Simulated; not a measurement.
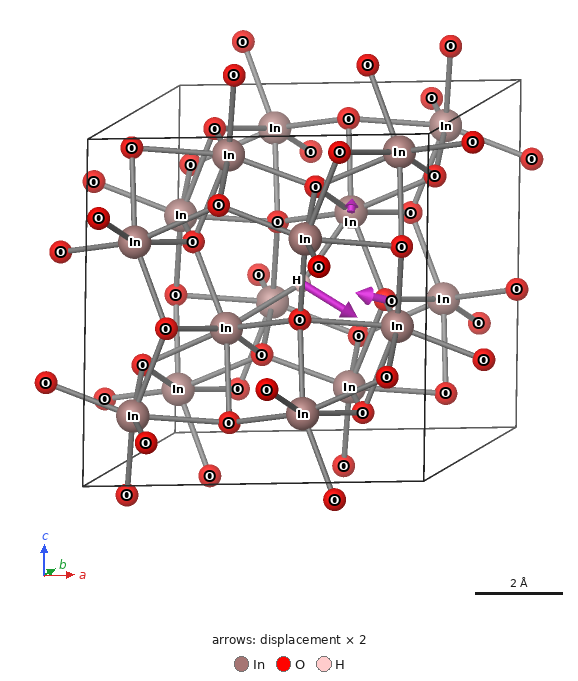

A relaxation of a defect cell of composition In16HO24 (cell charge +1). The starting structure is drawn; purple arrows show the displacements, magnified 2 times.

A ball-and-stick model of the cell of the calculation, reduced to other axes (origin shifted), seen slightly off an axis. Lengths and directions refer to the drawn axes.

Case: H interstitial, charge +1, atoms relaxed at the host's cell.

Theory: DFT PBE, scalar-relativistic, plane waves, PAW. (plane-wave cutoff 420 eV; k-point mesh 2 × 2 × 2; occupations gaussian; smearing width 0.01 eV; mesh shifted by (0.5, 0.5, 0.5); no spin polarisation; atoms relaxed in a fixed cell; force threshold 0.025 eV/Å; at most 45 steps)

Q: Describe the change and its energy.

A: The atom that moves furthest is the H atom (0.76 Å along [3 0 −2]). By element the largest moves are H 0.76 Å, O 0.40 Å, In 0.17 Å. The cell doesn't change. Near-neighbour distances that change, for instance: H–O 2.016 → 0.988 Å, H–In 2.160 → 2.640 Å, In–O 2.284 → 2.711 Å, H–In 2.140 → 2.420 Å. New near contacts form, among them: H–O (2.02 → 0.99 Å). Among the angles between lasting bonds that change: O–In–O 92.2° → 77.4°, O–In–O 92.2° → 79.1°, O–In–O 105.2° → 92.4°. The energy falls by 3.416 eV per cell of the calculation in 7 accepted moves (8 points after the start). Largest force component: 1.1 eV/Å at the start, 0.01 eV/Å at the end. The line search rejected the trial step at point 5 of the run, counted from 0. Cost: 3.7 min on 4 threads of Arm Neoverse V2, on a shared host, peak memory 2.3 GiB.

Limits of the set-up: the periodic images lie only 8.1 Å apart, so the values are limited by the cell's size; the cell is charged, on a uniform background, and energies carry no finite-size correction.
